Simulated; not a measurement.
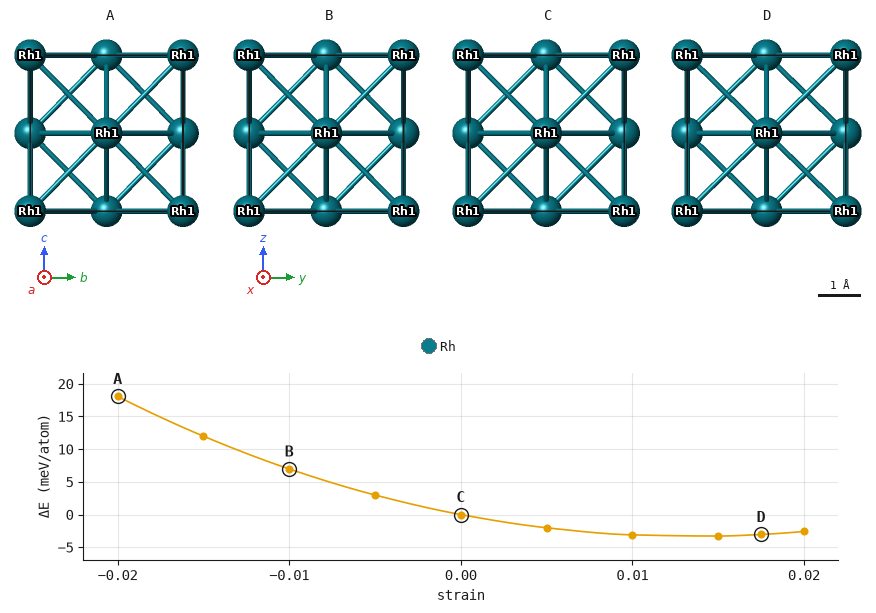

Crystalline Rh (Fm-3m): the cell is strained along y alone, with the atoms kept at their fractional coordinates. x, y and z are the Cartesian axes of the input. The lettered frames are marked on the plot. A ball-and-stick model of the conventional cell (4 times the calculation's cell), seen along the a axis. Lengths and directions refer to the drawn axes.

Computed with DFT PBE, scalar-relativistic, plane waves, PAW. (plane-wave cutoff 420 eV; k-point mesh 22 × 22 × 22; occupations gaussian; smearing width 0.15 eV; no spin polarisation). Energies (free energies at the smearing named) are counted from the cell as listed in its source, which wasn't relaxed.

**What does the scan show?**

The lowest computed point lies at the strain 0.015 (−3.3 meV/atom). At the ends of the scan the energy is 18.1 meV/atom (−0.02) and −2.6 meV/atom (0.02). The unrelaxed reference is under a pressure of 5.8 GPa, which tilts the curve. The distortion takes the space group from Fm-3m to I4/mmm. At the strain −0.02 the cell of the drawing goes b 3.803 → 3.727 Å.

The computed points:

```tsv
strain	ΔE (meV/atom)
−0.0200	18.1
−0.0150	12.0
−0.0100	7.0
−0.0050	3.0
0.0000	0.0
0.0050	−2.0
0.0100	−3.1
0.0150	−3.3
0.0175	−3.0
0.0200	−2.6
```

Cost: 10 of the runs behind this (PBE single point) took 5.2 to 25 s of wall time each (median 19 s), on one thread of Arm Neoverse V1 or Intel Xeon at 2.5 GHz (Skylake/Cascade Lake). Launch command: `dft run input.yaml --threads 1 --pin off --max-ram 2560MiB --backend cpu --events-out ev --progress --plain --runs-dir out`. The hosts were shared, so the times are rough. The program was a development build.
